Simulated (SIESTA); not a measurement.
**Energy of CsPbBr3 along an even scaling of the cell**

System: CsPbBr3 (Pm-3m, 5 atoms in the cell).
Method: Kohn-Sham DFT of a periodic cell, LDA, PseudoDojo 0.4 standard, converted to PSML, no spin polarisation (SIESTA 5.4.2).

The 7 runs differ only in the geometry, by an even scaling of the cell at fixed fractional positions. The structure derives from an entry of the Crystallography Open Database.

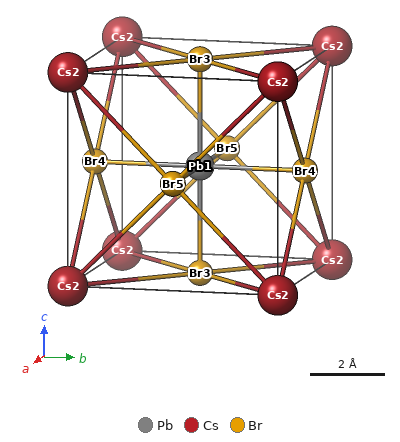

Figure 1. The structure of run 4 (ball-and-stick view of the cell of the calculation, seen slightly off an axis; atoms are numbered from 1 in the order of the input). An atom can appear more than once, as a periodic image.

## Input of run 4
```
SystemName                      CsPbBr3
SystemLabel                     CsPbBr3
NumberOfSpecies                 3
NumberOfAtoms                   5
%block ChemicalSpeciesLabel
  1  82 Pb
  2  55 Cs
  3  35 Br
%endblock ChemicalSpeciesLabel

LatticeConstant                 1.0 Ang
%block LatticeVectors
     5.8700000000     0.0000000000     0.0000000000
     0.0000000000     5.8700000000     0.0000000000
     0.0000000000     0.0000000000     5.8700000000
%endblock LatticeVectors
AtomicCoordinatesFormat         Fractional
%block AtomicCoordinatesAndAtomicSpecies
     0.5000000000     0.5000000000     0.5000000000  1  Pb
     0.0000000000     0.0000000000     0.0000000000  2  Cs
     0.5000000000     0.5000000000     0.0000000000  3  Br
     0.5000000000     0.0000000000     0.5000000000  3  Br
     0.0000000000     0.5000000000     0.5000000000  3  Br
%endblock AtomicCoordinatesAndAtomicSpecies

%block kgrid.MonkhorstPack
    4   0   0  0.0
    0   4   0  0.0
    0   0   4  0.0
%endblock kgrid.MonkhorstPack
XC.Functional                   LDA
XC.Authors                      PW92
PAO.BasisSize                   DZP
PAO.EnergyShift                 0.003 Ry
Mesh.Cutoff                     500 Ry
OccupationFunction              FD
ElectronicTemperature           0.05 eV
MaxSCFIterations                120
SCF.MustConverge                false
SCF.Mixer.Method                Pulay
SCF.Mixer.Weight                0.25
SCF.Mixer.History               8
SCF.DM.Tolerance                5.0e-05
SCF.H.Tolerance                 1.0e-03 eV
WriteForces                     true
Charge.Mulliken                 end
%block PAO.Basis
  Pb 4
  n=6 0 2
    6.142 0.000
  n=6 1 2
    8.773 0.000
  n=5 2 2
    4.164 0.000
  n=6 2 1
    8.773
  Cs 5
  n=5 0 2
    4.696 0.000
  n=6 0 2
    9.500 0.000
  n=5 1 2
    5.749 0.000
  n=6 1 1
    9.500
  n=5 2 1
    7.000
%endblock PAO.Basis
```

Command:
```bash
siesta CsPbBr3.fdf > CsPbBr3.out 2>&1
```

Run 3 differs from it as follows:
```diff
-     5.8700000000     0.0000000000     0.0000000000
-     0.0000000000     5.8700000000     0.0000000000
-     0.0000000000     0.0000000000     5.8700000000
+     5.8306028398     0.0000000000     0.0000000000
+     0.0000000000     5.8306028398     0.0000000000
+     0.0000000000     0.0000000000     5.8306028398
```

## Results, with one run withheld

```tsv
run	volume per atom (Å³)	free energy per atom, from the lowest run given (meV)	pressure (GPa)	gap on the mesh (eV)
1	38.025	2.63	0.83	1.11
2	38.834	0.00	0.24	1.20
3	39.643	?	?	?
4	40.452	2.92	−0.76	1.37
5	41.261	7.83	−1.17	1.45
6	42.070	14.73	−1.55	1.52
7	42.880	23.45	−1.88	1.58
```

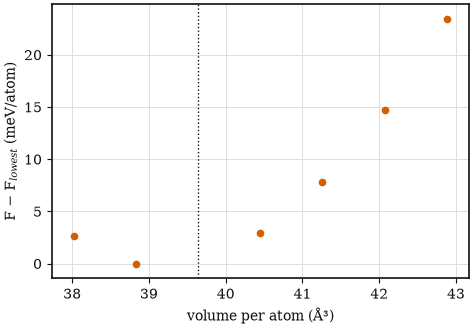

Figure 2. Free energy per atom of the runs given; the dotted line marks run 3.

What should run 3 give?

A cubic polynomial in V^(−2/3) (the Birch–Murnaghan form), fitted to the 6 runs given, misses them by at most 0.02 meV per atom. With x = V^(−2/3) − 0.08476 Å⁻², it reads F = 3.2566 − 3591.7 x + 9.1926e+05 x² + 3.1245e+06 x³ (meV per atom). At run 3 it gives 0.21 meV per atom, and the run itself gives 0.20. The slope of the fit gives a pressure −dF/dV of −0.30 GPa there, and the run prints −0.30 GPa. The fit has its minimum at 39.175 Å³ per atom, where V d²F/dV² gives 25.6 GPa: the bulk modulus at this level, since symmetry fixes the shape and the positions. The gap on the mesh goes, without turning, from 1.11 eV in run 1 to 1.58 eV in run 7; run 3 has 1.29 eV. These are gaps of this functional on this mesh, which can miss the band edges; they aren't the measured gap.

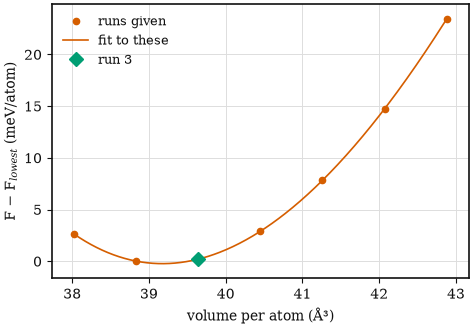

Figure 3. The fit and the withheld run.

## Some lines of the output (run 3)
```
[...]
outcell: Cell volume (Ang**3)        :    198.2168
stepf: Fermi-Dirac step function
siesta: Etot    =     -3842.651279
siesta: FreeEng =     -3842.651279
        iscf     Eharris(eV)        E_KS(eV)     FreeEng(eV)     dDmax    Ef(eV) dHmax(eV)
siesta: E_KS(eV) =            -3843.2109
siesta: E_KS - E_eggbox =     -3843.2109
siesta: Etot    =     -3843.210906
siesta: FreeEng =     -3843.210907
siesta:         Fermi =      -4.473973
siesta: Cell volume =        198.216763 Ang**3
    Orbital volume contribution        =           5.365126 eV
```

Notes: Points of doubt noted for this run: mulliken charges mean little with such far-reaching orbitals. Spin–orbit coupling is left out, which matters for Pb. With a small basis of atomic orbitals these values can differ much from converged plane-wave results.

Cost: 7 timed runs behind this (LDA single point; inputs of 5 atoms) took 44 to 54 s of wall time each (median 46 s), on one thread of AMD EPYC 7R43 (Zen 3). The hosts were shared, so the times are rough.
